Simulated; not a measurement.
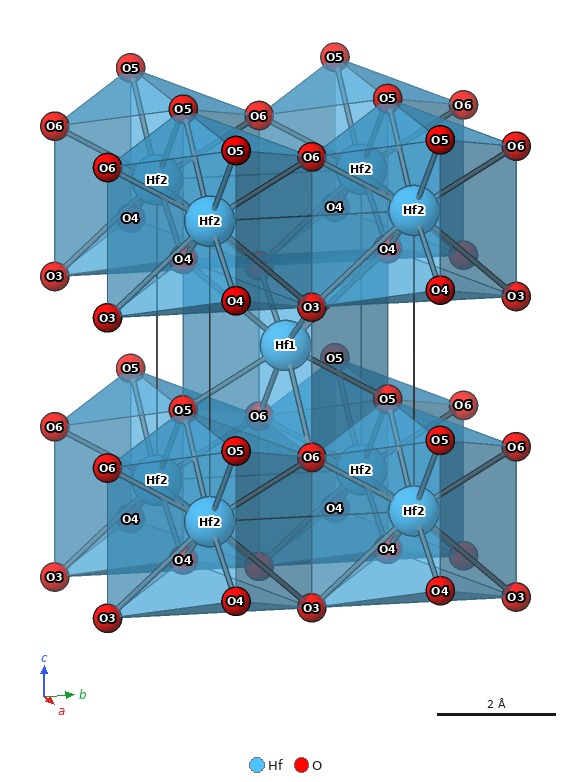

The structure as given in the input (polyhedral view of the cell of the calculation, seen slightly off an axis; polyhedra are completed across the faces of the cell; atoms are numbered from 1 in the order of the input).

# HfO2: one change and its effect

System: HfO2 (P4₂/nmc, 6 atoms in the cell).
Method of run A: DFT r2SCAN, scalar-relativistic, plane waves, PAW, no spin polarisation.

The structure derives from a Materials Project entry. Text and figures count atoms from 1; the logs count them from 0 in places.

Input, run A:
```yaml
crystal:
  lattice:
    - [3.5768243322, 0.0, 0.0]
    - [0.0, 3.5768243322, 0.0]
    - [0.0, 0.0, 5.2026739537]
  atoms:
    - { symbol: Hf, position: [0.5, 0.5, 0.5] }
    - { symbol: Hf, position: [0.0, 0.0, 0.0] }
    - { symbol: O, position: [0.0, 0.5, 0.6961635346] }
    - { symbol: O, position: [0.5, 0.0, 0.8038364654] }
    - { symbol: O, position: [0.5, 0.0, 0.3038364654] }
    - { symbol: O, position: [0.0, 0.5, 0.1961635346] }
basis:
  ecutwfc: 500
kpoints:
  mp_grid: { grid: [6, 6, 6] }
hamiltonian:
  xc: r2scan
scf:
  occupations: { method: gaussian, width: 0.02 }
output:
  forces: true
  stress: true
  eigenvalues: true
```

Command:
```bash
dft run input.yaml --threads 1 --pin off --max-ram 2560MiB --backend cpu --events-out ev --progress --plain --runs-dir out
```

Hardware: 1 thread of AMD EPYC (Zen 5), 32 GiB of memory available, shared host.

Output, shortened to warnings, some set-up lines, iterations and results (run A):
```
Basis set: ecut = 500 eV, 1707 PW (Γ), exchange–correlation on 108×108×160 points (64 copies of the dense FFT grid, shifted against one another)
Symmetry: 16 space group operations
k-points: 40 of 216
Initial density: superposition of atomic densities (neutral atoms: chi_scale 0, normalization atom), corrected by the library's trained network
[...]
SCF iter   1: F=—  HF=-33752.469906 eV  |F-HF|=—  |Δ(HF+E_count)|=         —  Δρ=1.07e-2  dr2=6.16e-2  dr2_τ=4.29e-1  ethr=1.77e-3  ⟨swp⟩=6.2  Hψ=5974  notcnv=0
SCF iter   2: F=—  HF=-33752.581076 eV  |F-HF|=—  |Δ(HF+E_count)|=   1.11e-1  Δρ=5.71e-3  dr2=1.64e-2  dr2_τ=2.45e-3  ethr=8.11e-5  ⟨swp⟩=2.1  Hψ=3867  notcnv=0  defer=144
SCF iter   3: F=—  HF=-33752.580022 eV  |F-HF|=—  |Δ(HF+E_count)|=   1.05e-3  Δρ=3.46e-3  dr2=3.23e-3  dr2_τ=7.85e-4  ethr=2.15e-5  ⟨swp⟩=2.0  Hψ=2912  notcnv=0  defer=64
SCF iter   4: F=—  HF=-33752.580244 eV  |F-HF|=—  |Δ(HF+E_count)|=   2.22e-4  Δρ=9.43e-4  dr2=3.62e-4  dr2_τ=6.64e-5  ethr=4.25e-6  ⟨swp⟩=2.0  Hψ=2255  notcnv=0  defer=64
SCF iter   5: F=—  HF=-33752.580275 eV  |F-HF|=—  |Δ(HF+E_count)|=   3.09e-5  Δρ=1.66e-4  dr2=8.96e-6  dr2_τ=1.80e-6  ethr=4.76e-7  ⟨swp⟩=2.0  Hψ=3092  notcnv=0  defer=64
SCF iter   6: F=—  HF=-33752.580294 eV  |F-HF|=—  |Δ(HF+E_count)|=   1.87e-5  Δρ=1.99e-5  dr2=2.37e-7  dr2_τ=5.55e-8  ethr=1.18e-8  ⟨swp⟩=2.0  Hψ=3101  notcnv=0  defer=64
SCF iter   7: F=-33752.580294 eV  HF=-33752.580294 eV  |F-HF|=5.13e-9  |Δ(HF+E_count)|=   5.46e-8  Δρ=6.57e-6  dr2=3.12e-8  dr2_τ=3.40e-9  ethr=1.32e-10  ⟨swp⟩=8.8  Hψ=7492  …
SCF 1 converged in 7 iterations: F = -33752.580294 eV  dr2 = 3.12e-8
SCF converged after 7 iterations
Free energy (F): -33752.580294 eV
Harris-Foulkes:  -33752.580294 eV  (|F-HF|=5.13e-9)
Internal energy: -33752.580294 eV  (E = F + TS)
E sigma→0 (E₀):  -33752.580294 eV
Fermi energy:    17.124802 eV
--- Per-component energies (eV) ---
  E_band       = 16.194774
  E_kinetic    = 1550.247255
  E_local      = -11685.105653  (includes V_loc(G=0)·N_el)
  E_nonlocal   = -2304.665582
  E_hartree    = 5355.825171
  E_xc         = -862.151410
  E_vxc        = -1010.843919  (∫ρ·V_xc dr)
  E_paw        = -14543.146214  (= ΣΔE_a)
  E_vpaw       = 2699.584499  (= ΣTr[D̂ρ^β])
  E_aug_tail   = 0.004053  (compensation charges beyond the density's cutoff)
  E_vtau       = 55.327009  (kinetic-family band-sum trace: ∫τ·v_τ [+ j·A + Jᵃ·Aᵃ] dr)
  E_ewald      = -11264.103194
  E_core_change = 0.515280  (= ΣΔE_core)
  E_smearing   = -0.000000  (= −TS)
  E_closure    = 0.000000  (closes the sum)
  Σ components = -33752.580294   (vs F -33752.580294, Δ=0.00e0)
--- Forces (eV/Å), atoms counted from 1 ---
  atom   1  Hf    -0.00000000     0.00000000    -0.00000000
  atom   2  Hf     0.00000000     0.00000000     0.00000000
  atom   3  O     -0.00000000     0.00000000    -0.00003709
  atom   4  O      0.00000000     0.00000000     0.00003709
  atom   5  O     -0.00000000     0.00000000     0.00003709
  atom   6  O      0.00000000     0.00000000    -0.00003709
  max |Σ_I F_I| component: 0.00e0 eV/Å
--- Stress (GPa, compression-positive) ---
       -0.010725       0.000000      -0.000000
        0.000000      -0.010725       0.000000
       -0.000000       0.000000      -0.011001
  P = ⅓ Tr σ = -0.0108 GPa (-0.108 kbar)
```

For run B the input was changed thus:
```diff
+  hubbard: { sites: [{ species: Hf, l: d, u_eff: 1.0 }], double_counting: fll }
```

How does run B compare with run A?

The total energies belong to different models, so their difference says nothing on which is more stable or more accurate. The gap on the mesh goes from 5.26 to 5.42 eV. The pressure goes from −0.01 to 1.40 GPa. The largest force goes from 0.000 to 0.069 eV/Å. U penalises partly filled orbitals: filled states of the shell move down and empty ones up, so the larger U gives the wider gap. The SCF takes 9 iterations against 7. On the same kind of shared host run B took about 1.5 times as long. The two runs start from different initial densities, which also moves the count.

Output, shortened to warnings, some set-up lines, iterations and results (run B):
```
Basis set: ecut = 500 eV, 1707 PW (Γ), exchange–correlation on 108×108×160 points (64 copies of the dense FFT grid, shifted against one another)
Symmetry: 16 space group operations
k-points: 40 of 216
Initial density: superposition of atomic densities (chi_scale 0.1, normalization cell, long waves of neutral atoms under a Hubbard term (reshape's long-wave potential 0.00 eV rms, cloud 2.41 Å wide))
[...]
SCF iter   1: F=—  HF=-33751.185503 eV  |F-HF|=—  |Δ(HF+E_count)|=         —  Δρ=8.18e-2  dr2=3.31e0  dr2_τ=3.98e-1  ethr=3.10e-3  ⟨swp⟩=5.8  Hψ=5717  notcnv=0
SCF iter   2: F=—  HF=-33750.952310 eV  |F-HF|=—  |Δ(HF+E_count)|=   2.33e-1  Δρ=4.35e-2  dr2=9.87e-1  dr2_τ=9.35e-2  ethr=3.10e-3  ⟨swp⟩=2.0  Hψ=3830  notcnv=0  defer=138
SCF iter   3: F=—  HF=-33751.003005 eV  |F-HF|=—  |Δ(HF+E_count)|=   5.07e-2  Δρ=2.11e-2  dr2=2.44e-1  dr2_τ=2.66e-2  ethr=1.30e-3  ⟨swp⟩=2.0  Hψ=3081  notcnv=0  defer=138
SCF iter   4: F=—  HF=-33750.941873 eV  |F-HF|=—  |Δ(HF+E_count)|=   6.11e-2  Δρ=6.19e-3  dr2=1.89e-2  dr2_τ=1.24e-3  ethr=3.21e-4  ⟨swp⟩=2.9  Hψ=3518  notcnv=0  defer=138
SCF iter   5: F=—  HF=-33750.948281 eV  |F-HF|=—  |Δ(HF+E_count)|=   6.41e-3  Δρ=1.71e-3  dr2=2.03e-3  dr2_τ=3.06e-4  ethr=2.49e-5  ⟨swp⟩=2.0  Hψ=3404  notcnv=0  defer=138
SCF iter   6: F=—  HF=-33750.948304 eV  |F-HF|=—  |Δ(HF+E_count)|=   2.31e-5  Δρ=7.53e-4  dr2=2.64e-4  dr2_τ=5.45e-5  ethr=2.67e-6  ⟨swp⟩=2.0  Hψ=3003  notcnv=0  defer=138
SCF iter   7: F=—  HF=-33750.948272 eV  |F-HF|=—  |Δ(HF+E_count)|=   3.21e-5  Δρ=2.96e-4  dr2=4.15e-5  dr2_τ=2.84e-6  ethr=3.48e-7  ⟨swp⟩=2.0  Hψ=3216  notcnv=0  defer=138
SCF iter   8: F=—  HF=-33750.948279 eV  |F-HF|=—  |Δ(HF+E_count)|=   7.89e-6  Δρ=3.92e-5  dr2=7.18e-7  dr2_τ=2.72e-7  ethr=5.46e-8  ⟨swp⟩=2.0  Hψ=3360  notcnv=0  defer=138
SCF iter   9: F=-33750.948280 eV  HF=-33750.948280 eV  |F-HF|=2.76e-9  |Δ(HF+E_count)|=   9.45e-7  Δρ=8.98e-6  dr2=3.23e-8  dr2_τ=2.69e-9  ethr=1.32e-10  ⟨swp⟩=11.2  Hψ=9233  …
SCF 1 converged in 9 iterations: F = -33750.948280 eV  dr2 = 3.23e-8
SCF converged after 9 iterations
Free energy (F): -33750.948280 eV
Harris-Foulkes:  -33750.948280 eV  (|F-HF|=2.76e-9)
Internal energy: -33750.948280 eV  (E = F + TS)
E sigma→0 (E₀):  -33750.948280 eV
Fermi energy:    17.286228 eV
--- Per-component energies (eV) ---
  E_band       = 15.778418
  E_kinetic    = 1550.625176
  E_local      = -11683.743496  (includes V_loc(G=0)·N_el)
  E_nonlocal   = -2304.502373
  E_hartree    = 5354.294052
  E_xc         = -862.368322
  E_vxc        = -1011.086862  (∫ρ·V_xc dr)
  E_hubbard    = 1.618839  (on-site DFT+U / exact-exchange correction)
  E_vhub       = 1.166907  (the Hubbard potential's part of the band-sum identity)
  E_paw        = -14543.288304  (= ΣΔE_a)
  E_vpaw       = 2699.416062  (= ΣTr[D̂ρ^β])
  E_aug_tail   = 0.004061  (compensation charges beyond the density's cutoff)
  E_vtau       = 55.309993  (kinetic-family band-sum trace: ∫τ·v_τ [+ j·A + Jᵃ·Aᵃ] dr)
  E_ewald      = -11264.103194
  E_core_change = 0.515280  (= ΣΔE_core)
  E_smearing   = -0.000000  (= −TS)
  E_closure    = -0.000000  (closes the sum)
  Σ components = -33750.948280   (vs F -33750.948280, Δ=0.00e0)
--- Forces (eV/Å), atoms counted from 1 ---
  atom   1  Hf    -0.00000000     0.00000000     0.00000000
  atom   2  Hf     0.00000000     0.00000000     0.00000000
  atom   3  O     -0.00000000     0.00000000     0.06856557
  atom   4  O      0.00000000     0.00000000    -0.06856557
  atom   5  O     -0.00000000     0.00000000    -0.06856557
  atom   6  O      0.00000000     0.00000000     0.06856557
  max |Σ_I F_I| component: 2.78e-17 eV/Å
--- Stress (GPa, compression-positive) ---
        1.511695       0.000000      -0.000000
        0.000000       1.511695       0.000000
       -0.000000       0.000000       1.162970
  P = ⅓ Tr σ = 1.3955 GPa (13.955 kbar)
Occupation matrices written to [file]
```

The two runs side by side:

```tsv
quantity	run A	run B
outcome	converged	converged
free energy per atom (eV)	−5625.4300	−5625.1580
gap on the mesh (eV)	5.26	5.42
pressure (GPa)	−0.01	1.40
largest force (eV/Å)	0.000	0.069
SCF iterations	7	9
irreducible k-points	40	40
plane waves at Γ	1707	1707
wall time (shared host)	4.4 s	6.7 s
```

For both runs: Spin–orbit coupling is left out, which matters for Hf.
